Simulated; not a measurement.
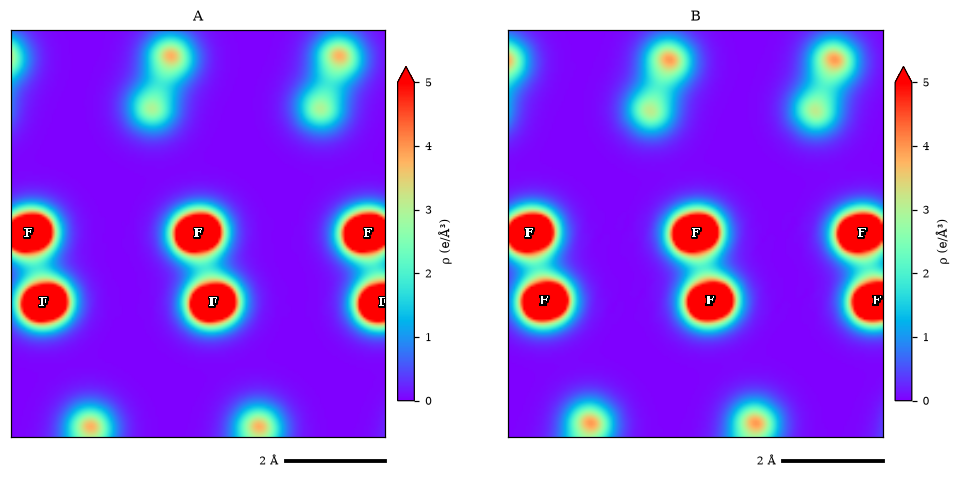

F. The valence charge density (pseudo) of two cells that differ in size, on the (011) plane of each (indices in the axes of the calculation cell), at one length scale and on one colour scale: A has 17.8 Å³ an atom and B 16.7.

Computed with DFT PBE+D3(BJ), scalar-relativistic, plane waves, PAW.

Core electrons are frozen (PAW), and the valence fields are smoothed inside the atomic spheres.

The larger cell:

```cif
data_structure
_symmetry_space_group_name_H-M 'P 1'
_symmetry_Int_Tables_number 1
_cell_length_a 3.4118
_cell_length_b 3.4118
_cell_length_c 6.8203
_cell_angle_alpha 90.901
_cell_angle_beta 90.901
_cell_angle_gamma 63.562
_cell_volume 71.08
loop_
_atom_site_label
_atom_site_type_symbol
_atom_site_fract_x
_atom_site_fract_y
_atom_site_fract_z
_atom_site_occupancy
F1 F 0.91386 0.58555 0.09393 1
F2 F 0.41445 0.08614 0.40607 1
F3 F 0.08614 0.41445 0.90607 1
F4 F 0.58555 0.91386 0.59393 1
```

The smaller cell: a = 3.344 Å, b = 3.344 Å, c = 6.685 Å, α = 90.90°, β = 90.90°, γ = 63.56°.

**What changes from the larger cell to the smaller?**

From the larger cell to the smaller, the shortest F–F contact goes from 1.42 to 1.39 Å, and the density at its midpoint from 1.9 to 2 e/Å³; the pressure goes from −0.4 to 2.1 GPa; the Kohn–Sham gap goes from 3.0 eV to 3.3 eV.

Timing: of two timed runs behind this (PBE+D3(BJ) single point; inputs of 4 atoms), the shorter took 5.9 s of wall time and the longer 6.3 s, on one thread of Arm Neoverse V2. Launch command: `dft run input.yaml --threads 1 --pin off --max-ram 2048MiB --backend cpu --events-out ev --progress --plain --runs-dir out`. The hosts were shared with other jobs. The program was a development build.
